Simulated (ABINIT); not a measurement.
## YN: geometry relaxation (part 2 of 2)

YN (Fm-3m, 2 atoms in the cell); Kohn-Sham DFT of a periodic cell, PBEsol, PseudoDojo NC SR PBEsol v0.4.1 standard, no spin polarisation (ABINIT 10.8.3); cutoff 1142.88 eV, 7×7×7 k-mesh, fermi-dirac of 0.05 eV. The structure derives from an entry of the Crystallography Open Database.

Geometry of the input (Å; fractional positions):
```
0.0000  2.4385  2.4385
2.4385  0.0000  2.4385
2.4385  2.4385  0.0000
Y  0.0000  0.0000  0.0000
N  0.5000  0.5000  0.5000
```

**The program's output, continued**
```
 Cartesian coordinates (xcart) [bohr]
  0.00000000000000E+00  0.00000000000000E+00  0.00000000000000E+00
  4.59858251747124E+00  4.59858251747124E+00  4.59858251747124E+00
 Reduced coordinates (xred)
  0.00000000000000E+00  0.00000000000000E+00  0.00000000000000E+00
  5.00000000000000E-01  5.00000000000000E-01  5.00000000000000E-01
 Cartesian forces (fcart) [Ha/bohr]; max,rms= 0.00000E+00 0.00000E+00 (free atoms)
 -0.00000000000000E+00 -0.00000000000000E+00 -0.00000000000000E+00
 -0.00000000000000E+00 -0.00000000000000E+00 -0.00000000000000E+00
 Gradient of E wrt nuclear positions in reduced coordinates (gred)
  0.00000000000000E+00  0.00000000000000E+00  0.00000000000000E+00
  0.00000000000000E+00  0.00000000000000E+00  0.00000000000000E+00
 Scale of Primitive Cell (acell) [bohr]
  6.50337776389963E+00  6.50337776389963E+00  6.50337776389963E+00
 Real space primitive translations (rprimd) [bohr]
  0.00000000000000E+00  4.59858251747124E+00  4.59858251747124E+00
  4.59858251747124E+00  0.00000000000000E+00  4.59858251747124E+00
  4.59858251747124E+00  4.59858251747124E+00  0.00000000000000E+00
 Unitary Cell Volume (ucvol) [Bohr^3]=  1.94492091867938E+02
 Angles (23,13,12)= [degrees]
  6.00000000000000E+01  6.00000000000000E+01  6.00000000000000E+01
 Lengths [Bohr]
  6.50337776389963E+00  6.50337776389963E+00  6.50337776389963E+00
 Stress tensor in cartesian coordinates (strten) [Ha/bohr^3]
  3.41271103825869E-05  0.00000000000000E+00  0.00000000000000E+00
  0.00000000000000E+00  3.41271103825851E-05  0.00000000000000E+00
  0.00000000000000E+00  0.00000000000000E+00  3.41271103825851E-05
 Total energy (etotal) [Ha]= -5.12539797406545E+01

 Difference of energy with previous step (new-old):
           Absolute (Ha)=-6.23801E-05
           Relative     =-1.21708E-06

--- Iteration: ( 3/50) Internal Cycle: (1/1)
--------------------------------------------------------------------------------

---SELF-CONSISTENT-FIELD CONVERGENCE--------------------------------------------

--- !BeginCycle
iteration_state: {dtset: 1, itime: 3, icycle: 1, }
solver: {iscf: 7, nstep: 80, nline: 4, wfoptalg: 0, }
tolerances: {tolvrs: 1.00E-12, }
...

     iter   Etot(hartree)      deltaE(h)  residm     vres2
 ETOT  1  -51.253865508773    -5.125E+01 2.428E-04 1.088E+00
 ETOT  2  -51.253615192493     2.503E-04 5.430E-05 3.006E+00
 ETOT  3  -51.253997459359    -3.823E-04 5.664E-05 1.766E-02
 ETOT  4  -51.253999468147    -2.009E-06 8.382E-05 3.890E-04
 ETOT  5  -51.253999503610    -3.546E-08 1.923E-04 1.052E-06
 ETOT  6  -51.253999503653    -4.263E-11 1.249E-04 1.031E-08
 ETOT  7  -51.253999503655    -1.883E-12 4.463E-04 2.054E-11
 ETOT  8  -51.253999503653     1.776E-12 1.153E-04 1.514E-12
 ETOT  9  -51.253999503656    -2.849E-12 4.598E-04 1.061E-14

 At SCF step    9       vres2   =  1.06E-14 < tolvrs=  1.00E-12 =>converged.

 Cartesian components of stress tensor (hartree/bohr^3)
  sigma(1 1)= -5.35547524E-07  sigma(3 2)=  0.00000000E+00
  sigma(2 2)= -5.35547524E-07  sigma(3 1)=  0.00000000E+00
  sigma(3 3)= -5.35547524E-07  sigma(2 1)=  0.00000000E+00

--- !ResultsGS
iteration_state: {dtset: 1, itime: 3, icycle: 1, }
comment   : Summary of ground state results
lattice_vectors:
- [  0.0000000,   4.5893386,   4.5893386, ]
- [  4.5893386,   0.0000000,   4.5893386, ]
- [  4.5893386,   4.5893386,   0.0000000, ]
lattice_lengths: [   6.49030,    6.49030,    6.49030, ]
lattice_angles: [ 60.000,  60.000,  60.000, ] # degrees, (23, 13, 12)
lattice_volume:   1.9332156E+02
convergence: {deltae: -2.849E-12, res2:  1.061E-14, residm:  4.598E-04, diffor: null, }
etotal    :  -5.12539995E+01
entropy   :   0.00000000E+00
fermie    :   3.32146307E-01
cartesian_stress_tensor: # hartree/bohr^3
- [ -5.35547524E-07,   0.00000000E+00,   0.00000000E+00, ]
- [  0.00000000E+00,  -5.35547524E-07,   0.00000000E+00, ]
- [  0.00000000E+00,   0.00000000E+00,  -5.35547524E-07, ]
pressure_GPa:   1.5756E-02
xred      :
- [  0.0000E+00,   0.0000E+00,   0.0000E+00,  Y]
- [  5.0000E-01,   5.0000E-01,   5.0000E-01,  N]
cartesian_forces: # hartree/bohr
- [ -0.00000000E+00,  -0.00000000E+00,  -0.00000000E+00, ]
- [ -0.00000000E+00,  -0.00000000E+00,  -0.00000000E+00, ]
force_length_stats: {min:   0.00000000E+00, max:   0.00000000E+00, mean:   0.00000000E+00, }
...

 Integrated electronic density in atomic spheres:
 ------------------------------------------------
 Atom  Sphere_radius  Integrated_density
    1        2.00000          7.50845205
    2        2.00000          5.01787530

---OUTPUT-----------------------------------------------------------------------

 Cartesian coordinates (xcart) [bohr]
  0.00000000000000E+00  0.00000000000000E+00  0.00000000000000E+00
  4.58933858010975E+00  4.58933858010975E+00  4.58933858010975E+00
 Reduced coordinates (xred)
  0.00000000000000E+00  0.00000000000000E+00  0.00000000000000E+00
  5.00000000000000E-01  5.00000000000000E-01  5.00000000000000E-01
 Cartesian forces (fcart) [Ha/bohr]; max,rms= 0.00000E+00 0.00000E+00 (free atoms)
 -0.00000000000000E+00 -0.00000000000000E+00 -0.00000000000000E+00
 -0.00000000000000E+00 -0.00000000000000E+00 -0.00000000000000E+00
 Gradient of E wrt nuclear positions in reduced coordinates (gred)
  0.00000000000000E+00  0.00000000000000E+00  0.00000000000000E+00
  0.00000000000000E+00  0.00000000000000E+00  0.00000000000000E+00
 Scale of Primitive Cell (acell) [bohr]
  6.49030486231329E+00  6.49030486231329E+00  6.49030486231329E+00
 Real space primitive translations (rprimd) [bohr]
  0.00000000000000E+00  4.58933858010975E+00  4.58933858010975E+00
  4.58933858010975E+00  0.00000000000000E+00  4.58933858010975E+00
  4.58933858010975E+00  4.58933858010975E+00  0.00000000000000E+00
 Unitary Cell Volume (ucvol) [Bohr^3]=  1.93321560885179E+02
 Angles (23,13,12)= [degrees]
  6.00000000000000E+01  6.00000000000000E+01  6.00000000000000E+01
 Lengths [Bohr]
  6.49030486231329E+00  6.49030486231329E+00  6.49030486231329E+00
 Stress tensor in cartesian coordinates (strten) [Ha/bohr^3]
 -5.35547524398508E-07  0.00000000000000E+00  0.00000000000000E+00
  0.00000000000000E+00 -5.35547524396773E-07  0.00000000000000E+00
  0.00000000000000E+00  0.00000000000000E+00 -5.35547524400243E-07
 Total energy (etotal) [Ha]= -5.12539995036557E+01

 Difference of energy with previous step (new-old):
           Absolute (Ha)=-1.97630E-05
           Relative     =-3.85590E-07

--- Iteration: ( 4/50) Internal Cycle: (1/1)
--------------------------------------------------------------------------------

---SELF-CONSISTENT-FIELD CONVERGENCE--------------------------------------------

--- !BeginCycle
iteration_state: {dtset: 1, itime: 4, icycle: 1, }
solver: {iscf: 7, nstep: 80, nline: 4, wfoptalg: 0, }
tolerances: {tolvrs: 1.00E-12, }
...

     iter   Etot(hartree)      deltaE(h)  residm     vres2
 ETOT  1  -51.253999475942    -5.125E+01 1.938E-04 2.613E-04
 ETOT  2  -51.253999417631     5.831E-08 1.383E-04 7.125E-04
 ETOT  3  -51.253999507949    -9.032E-08 6.738E-05 3.327E-06
 ETOT  4  -51.253999508316    -3.671E-10 8.952E-05 8.372E-08
 ETOT  5  -51.253999508324    -8.576E-12 6.209E-05 2.731E-10
 ETOT  6  -51.253999508325    -8.100E-13 5.588E-05 1.395E-12
 ETOT  7  -51.253999508325    -1.137E-13 5.686E-05 4.222E-15

 At SCF step    7       vres2   =  4.22E-15 < tolvrs=  1.00E-12 =>converged.

 Cartesian components of stress tensor (hartree/bohr^3)
  sigma(1 1)=  3.78784573E-09  sigma(3 2)=  0.00000000E+00
  sigma(2 2)=  3.78784574E-09  sigma(3 1)=  0.00000000E+00
  sigma(3 3)=  3.78784574E-09  sigma(2 1)=  0.00000000E+00

--- !ResultsGS
iteration_state: {dtset: 1, itime: 4, icycle: 1, }
comment   : Summary of ground state results
lattice_vectors:
- [  0.0000000,   4.5894806,   4.5894806, ]
- [  4.5894806,   0.0000000,   4.5894806, ]
- [  4.5894806,   4.5894806,   0.0000000, ]
lattice_lengths: [   6.49051,    6.49051,    6.49051, ]
lattice_angles: [ 60.000,  60.000,  60.000, ] # degrees, (23, 13, 12)
lattice_volume:   1.9333950E+02
convergence: {deltae: -1.137E-13, res2:  4.222E-15, residm:  5.686E-05, diffor: null, }
etotal    :  -5.12539995E+01
entropy   :   0.00000000E+00
fermie    :   3.32112116E-01
cartesian_stress_tensor: # hartree/bohr^3
- [  3.78784573E-09,   0.00000000E+00,   0.00000000E+00, ]
- [  0.00000000E+00,   3.78784574E-09,   0.00000000E+00, ]
- [  0.00000000E+00,   0.00000000E+00,   3.78784574E-09, ]
pressure_GPa:  -1.1144E-04
xred      :
- [  0.0000E+00,   0.0000E+00,   0.0000E+00,  Y]
- [  5.0000E-01,   5.0000E-01,   5.0000E-01,  N]
cartesian_forces: # hartree/bohr
- [ -0.00000000E+00,  -0.00000000E+00,  -0.00000000E+00, ]
- [ -0.00000000E+00,  -0.00000000E+00,  -0.00000000E+00, ]
force_length_stats: {min:   0.00000000E+00, max:   0.00000000E+00, mean:   0.00000000E+00, }
...

 Integrated electronic density in atomic spheres:
 ------------------------------------------------
 Atom  Sphere_radius  Integrated_density
    1        2.00000          7.50859440
    2        2.00000          5.01793899

---OUTPUT-----------------------------------------------------------------------

 Cartesian coordinates (xcart) [bohr]
  0.00000000000000E+00  0.00000000000000E+00  0.00000000000000E+00
  4.58948055511053E+00  4.58948055511053E+00  4.58948055511053E+00
 Reduced coordinates (xred)
  0.00000000000000E+00  0.00000000000000E+00  0.00000000000000E+00
  5.00000000000000E-01  5.00000000000000E-01  5.00000000000000E-01
 Cartesian forces (fcart) [Ha/bohr]; max,rms= 0.00000E+00 0.00000E+00 (free atoms)
 -0.00000000000000E+00 -0.00000000000000E+00 -0.00000000000000E+00
 -0.00000000000000E+00 -0.00000000000000E+00 -0.00000000000000E+00
 Gradient of E wrt nuclear positions in reduced coordinates (gred)
  0.00000000000000E+00  0.00000000000000E+00  0.00000000000000E+00
  0.00000000000000E+00  0.00000000000000E+00  0.00000000000000E+00
 Scale of Primitive Cell (acell) [bohr]
  6.49050564528492E+00  6.49050564528492E+00  6.49050564528492E+00
 Real space primitive translations (rprimd) [bohr]
  0.00000000000000E+00  4.58948055511053E+00  4.58948055511053E+00
  4.58948055511053E+00  0.00000000000000E+00  4.58948055511053E+00
  4.58948055511053E+00  4.58948055511053E+00  0.00000000000000E+00
 Unitary Cell Volume (ucvol) [Bohr^3]=  1.93339503129390E+02
 Angles (23,13,12)= [degrees]
  6.00000000000000E+01  6.00000000000000E+01  6.00000000000000E+01
 Lengths [Bohr]
  6.49050564528492E+00  6.49050564528492E+00  6.49050564528492E+00
 Stress tensor in cartesian coordinates (strten) [Ha/bohr^3]
  3.78784573498714E-09  0.00000000000000E+00  0.00000000000000E+00
  0.00000000000000E+00  3.78784573672186E-09  0.00000000000000E+00
  0.00000000000000E+00  0.00000000000000E+00  3.78784574019131E-09
 Total energy (etotal) [Ha]= -5.12539995083252E+01

 Difference of energy with previous step (new-old):
           Absolute (Ha)=-4.66957E-09
           Relative     =-9.11064E-11

 At Broyd/MD step   4, gradients are converged :
  max grad (force/stress) = 3.7878E-07 < tolmxf= 2.0000E-05 ha/bohr (free atoms)

================================================================================

 ----iterations are completed or convergence reached----

 Mean square residual over all n,k,spin=   31.124E-08; max=  56.861E-06
 reduced coordinates (array xred) for    2 atoms
       0.000000000000      0.000000000000      0.000000000000
       0.500000000000      0.500000000000      0.500000000000
 rms dE/dt=  0.0000E+00; max dE/dt=  0.0000E+00; dE/dt below (all hartree)
    1       0.000000000000      0.000000000000      0.000000000000
    2       0.000000000000      0.000000000000      0.000000000000

 cartesian coordinates (angstrom) at end:
    1      0.00000000000000     0.00000000000000     0.00000000000000
    2      2.42864851799932     2.42864851799932     2.42864851799932

 cartesian forces (hartree/bohr) at end:
    1     -0.00000000000000    -0.00000000000000    -0.00000000000000
    2     -0.00000000000000    -0.00000000000000    -0.00000000000000
 frms,max,avg= 0.0000000E+00 0.0000000E+00   0.000E+00  0.000E+00  0.000E+00 h/b

 cartesian forces (eV/Angstrom) at end:
    1     -0.00000000000000    -0.00000000000000    -0.00000000000000
    2     -0.00000000000000    -0.00000000000000    -0.00000000000000
 frms,max,avg= 0.0000000E+00 0.0000000E+00   0.000E+00  0.000E+00  0.000E+00 e/A
 length scales=  6.490505645285  6.490505645285  6.490505645285 bohr
              =  3.434627672392  3.434627672392  3.434627672392 angstroms
 Fermi (or HOMO) energy (hartree) =   0.33211   Average Vxc (hartree)=  -0.43189
 Eigenvalues (hartree) for nkpt=  20  k points:
 kpt#   1, nband= 12, wtk=  0.00292, kpt=  0.0000  0.0000  0.0000 (reduced coord)
  -1.16250   -0.41500   -0.41500   -0.41500   -0.14379    0.32968    0.32968    0.32968
   0.44438    0.44438    0.44438    0.48635
      occupation numbers for kpt#   1
   2.00000    2.00000    2.00000    2.00000    2.00000    1.57986    1.57986    1.57986
   0.00000    0.00000    0.00000    0.00000
 prteigrs : prtvol=0 or 1, do not print more k-points.

--- !EnergyTerms
iteration_state     : {dtset: 1, itime: 4, icycle: 1, }
comment             : Components of total free energy in Hartree
kinetic             :  1.85559945066416E+01
hartree             :  6.16548900109735E+00
xc                  : -1.09988371444335E+01
Ewald energy        : -4.29929090382009E+01
psp_core            :  1.97066736469097E+00
local_psp           : -2.72629644066648E+01
non_local_psp       :  3.30859899903890E+00
internal            : -5.12539607178304E+01
'-kT*entropy'       : -3.87904947773615E-05
total_energy        : -5.12539995083252E+01
total_energy_eV     : -1.39469237727236E+03
band_energy         : -3.55705709295441E+00
...

 Cartesian components of stress tensor (hartree/bohr^3)
  sigma(1 1)=  3.78784573E-09  sigma(3 2)=  0.00000000E+00
  sigma(2 2)=  3.78784574E-09  sigma(3 1)=  0.00000000E+00
  sigma(3 3)=  3.78784574E-09  sigma(2 1)=  0.00000000E+00

-Cartesian components of stress tensor (GPa)         [Pressure= -1.1144E-04 GPa]
- sigma(1 1)=  1.11442269E-04  sigma(3 2)=  0.00000000E+00
- sigma(2 2)=  1.11442269E-04  sigma(3 1)=  0.00000000E+00
- sigma(3 3)=  1.11442269E-04  sigma(2 1)=  0.00000000E+00

== END DATASET(S) ==============================================================
================================================================================

 -outvars: echo values of variables after computation  --------
            acell      6.4905056453E+00  6.4905056453E+00  6.4905056453E+00 Bohr
           etotal     -5.1253999508E+01
            fcart     -0.0000000000E+00 -0.0000000000E+00 -0.0000000000E+00
                      -0.0000000000E+00 -0.0000000000E+00 -0.0000000000E+00
            rprim      0.0000000000E+00  7.0710678119E-01  7.0710678119E-01
                       7.0710678119E-01  0.0000000000E+00  7.0710678119E-01
                       7.0710678119E-01  7.0710678119E-01  0.0000000000E+00
           strten      3.7878457350E-09  3.7878457367E-09  3.7878457402E-09
                       0.0000000000E+00  0.0000000000E+00  0.0000000000E+00
           xangst      0.0000000000E+00  0.0000000000E+00  0.0000000000E+00
                       2.4286485180E+00  2.4286485180E+00  2.4286485180E+00
             xred      0.0000000000E+00  0.0000000000E+00  0.0000000000E+00
                       5.0000000000E-01  5.0000000000E-01  5.0000000000E-01
 Calculation completed.
```

**Trajectory as extended XYZ (Å, eV, eV/Å), 4 frames, from step=0 to step=3**
```
2
Lattice="0.0000 2.4385 2.4385 2.4385 0.0000 2.4385 2.4385 2.4385 0.0000" Properties=species:S:1:pos:R:3:forces:R:3 step=0 energy=-1394.69014
Y     0.0000    0.0000    0.0000    0.0000   0.0000   0.0000
N     2.4385    2.4385    2.4385    0.0000   0.0000   0.0000
2
Lattice="0.0000 2.4335 2.4335 2.4335 0.0000 2.4335 2.4335 2.4335 0.0000" Properties=species:S:1:pos:R:3:forces:R:3 step=1 energy=-1394.69184
Y     0.0000    0.0000    0.0000    0.0000   0.0000   0.0000
N     2.4335    2.4335    2.4335    0.0000   0.0000   0.0000
2
Lattice="0.0000 2.4286 2.4286 2.4286 0.0000 2.4286 2.4286 2.4286 0.0000" Properties=species:S:1:pos:R:3:forces:R:3 step=2 energy=-1394.69238
Y     0.0000    0.0000    0.0000    0.0000   0.0000   0.0000
N     2.4286    2.4286    2.4286    0.0000   0.0000   0.0000
2
Lattice="0.0000 2.4286 2.4286 2.4286 0.0000 2.4286 2.4286 2.4286 0.0000" Properties=species:S:1:pos:R:3:forces:R:3 step=3 energy=-1394.69238
Y     0.0000    0.0000    0.0000    0.0000   0.0000   0.0000
N     2.4286    2.4286    2.4286    0.0000   0.0000   0.0000
```

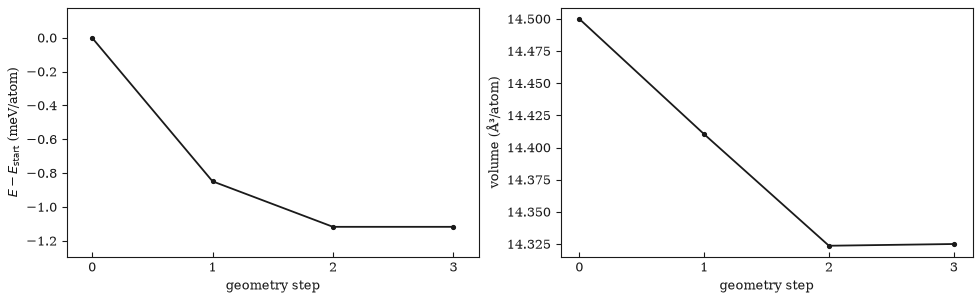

*Progress of the relaxation, step by step (steps are counted from 0).*

No atom moves by more than 0.005 Å relative to the cell. Over 3 geometry steps the energy falls by 1.1 meV per atom. All forces vanish by symmetry, so only the cell relaxes.

**Results in brief**

| quantity | value |
| --- | --- |
| outcome | converged |
| space group (tolerance 0.01 Å) | Fm-3m (225) |
| electrons treated | 16 |
| free energy | −1394.6924 eV |
| Fermi energy | 9.037 eV |
| gap on the k-point mesh | 0.17 eV |
| pressure | 0.00 GPa |
| final volume | 28.65 Å³ |
| largest force (length of the vector) at the end | under 0.001 eV/Å |
| final cell | a = 3.435 Å, b = 3.435 Å, c = 3.435 Å, α = 60.00°, β = 60.00°, γ = 60.00° |
| wall time | 83 s |
| peak memory | 0.1 GiB |

Hardware used: one thread of Arm Neoverse V2. The host was shared with other jobs.
